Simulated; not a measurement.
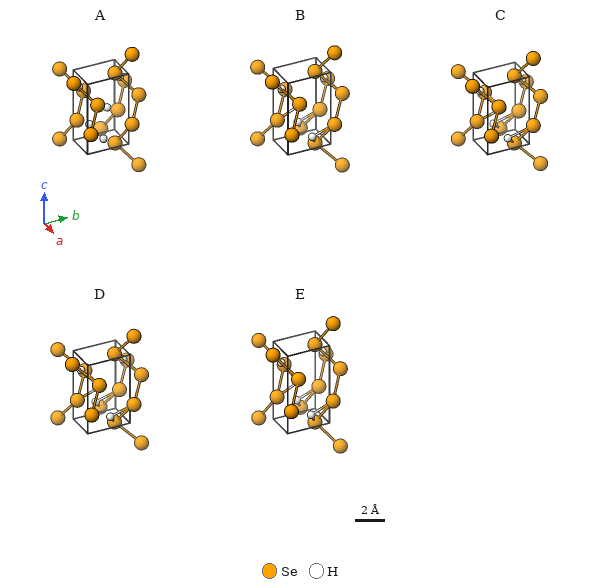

5 geometries from one relaxation of crystalline HSe (set up in P3_121) (coarse preliminary run), in shuffled order. The picture is a ball-and-stick view of the cell of the calculation, seen slightly off an axis.

Case: 3 H put on empty site 1 of 1 host cells, relaxed.

These are results of DFT PBE+D3(BJ), scalar-relativistic, plane waves, PAW, not measurements. Set-up: plane-wave cutoff 420 eV; k-point mesh 6 × 6 × 4; occupations gaussian; smearing width 0.1 eV; no spin polarisation; cell and atoms relaxed; force threshold 0.0325 eV/Å; at most 70 steps.

### Order the frames from highest to lowest energy.

A, C, D, B, E. They are steps 0, 2, 3, 4, 8, at +190 meV per atom, +87.6 meV per atom, +33.5 meV per atom, +12.8 meV per atom relative to the last. The largest moves relative to the cell, 0.71 Å, are those of H atoms. Largest moves by element: H 0.71 Å, Se 0.05 Å. Cell: a = b 4.066 → 4.129 Å (+1.5 %), c 5.127 → 5.673 Å (+10.6 %). Volume +14.1 %. Among the contacts that change: H–Se 2.327 → 1.839 Å, Se–Se 2.442 → 2.651 Å. New near contacts form: H–Se (2.33 → 1.84 Å). The space group stays P3_121 (No. 152). After 7 accepted moves (8 points after the start) the energy has fallen by 190 meV per atom. The largest force component goes from 0.55 to 0.013 eV/Å. The pressure goes from −0.15 to 0.02 GPa. At 1 point the geometry stayed and the basis and grid were re-selected for the new cell (energy shift of 1.4 meV per atom at most each time).

The PBE+D3(BJ) cell relaxation behind this (6 atoms in its input) took 45 s of wall time on 2 threads of Arm Neoverse N1, with a peak memory of 0.35 GiB. The command was `dft run input.yaml --threads 2 --pin off --max-ram 5120MiB --backend cpu --events-out ev --progress --plain --runs-dir out`. The machine was shared with other jobs. The program was a development build.
